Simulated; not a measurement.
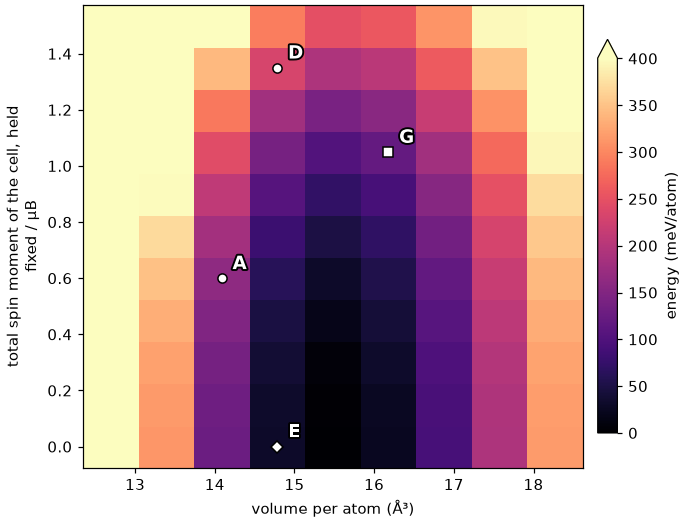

TaRu (P4/mmm, No. 123; 2 atoms in the cell). The energy is mapped over volume and a fixed ferromagnetic moment. The first coordinate is: volume per atom; the second: total spin moment of the cell, held fixed. Nothing is relaxed (shape and fractional coordinates fixed). The scan uses a 9 × 11 grid. Points are written as (first, second). Energies: meV/atom, counted from the lowest grid point. The moment is held fixed and parallel; antiferromagnetic orders weren't tried. Theory: DFT PBEsol, scalar-relativistic, plane waves, PAW. Settings: cutoff 420 eV, k-mesh 16×16×14 in the order of the run's cell vectors, gaussian smearing 0.15 eV.

Drawn: one coloured cell a grid point, one colour for all values above the top of the scale, lettered points.

### What kind of point is each of A, D, G: minimum, saddle, maximum or slope?

A: on a slope; D: on a slope; G: on a slope. (In these two coordinates alone; a stationary point may lie a little off the grid point.)

### Rank the lettered points by energy, lowest first.

E (30 meV/atom), G (120 meV/atom), A (162 meV/atom), D (232 meV/atom).

Timing: the run behind this (2 atoms in its input) took 20 min (wall time) on 2 threads of Intel Xeon Platinum 8488C (Sapphire Rapids). The command was `dft run input.yaml --threads 2 --pin off --max-ram 4096MiB --backend cpu --events-out ev --progress --plain --runs-dir out`. The host was shared, and the program was a development build.
